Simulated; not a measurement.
Consider this structure.

```yaml
crystal:
  lattice:
    - [3.53368, 0.00000, 0.00000]
    - [-1.76684, 3.06025, 0.00000]
    - [0.00000, 0.00000, 16.72951]
  atoms:
    - { symbol: Te, position: [0.33333, 0.66667, 0.39472] }
    - { symbol: Te, position: [0.33333, 0.66667, 0.60528] }
    - { symbol: W, position: [0.00000, 0.00000, 0.50000] }
```

**What does this file describe?**

The material is Te₂W. With Z = 1, the cell contains 2 Te, 1 W. The polyhedra are WTe6 trigonal prisms; they share edges. Each Te has three W in a trigonal pyramidal arrangement at 2.70 Å. About every W there are six Te in a trigonal prismatic arrangement at 2.70 Å. Not all metal-metal contacts are counted. The bonds build Te2W layers parallel to (001).

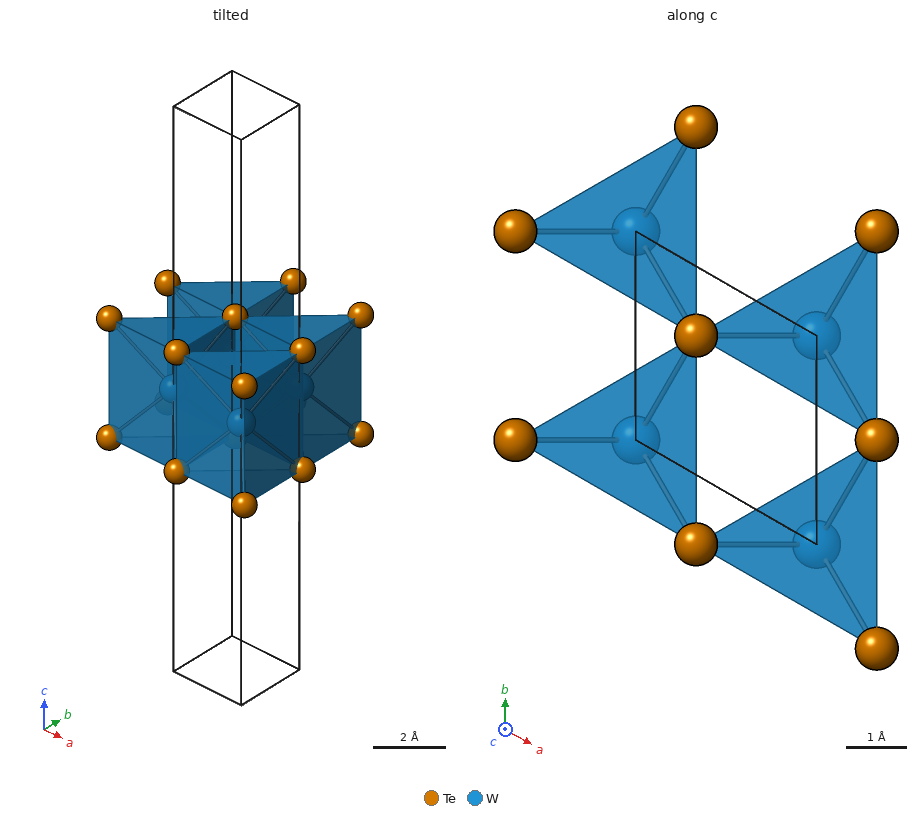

Structure drawing (polyhedral), viewed slightly off an axis and along the c axis. The simulation cell is outlined; an atom on or near a face, edge or corner is repeated at each equivalent position. Some neighbours outside the box are added.

Origin of the cell: a structure listed in the Materials Project. The cell was then strained or its atoms displaced on purpose. A calculation with the program used it as input.

At this level of theory the cell isn't at rest (force components up to 0.7 eV/Å), so its distances can differ from those at equilibrium, the more so the softer the solid.

Timing: the r2SCAN single point behind this (3 atoms in its input) took 64 s on one thread (processor not recorded). Launch command: `dft run input.yaml --threads 1 --pin off --max-ram 1331MiB --backend cpu --events-out ev --progress --plain --runs-dir out`. The program was a development build.
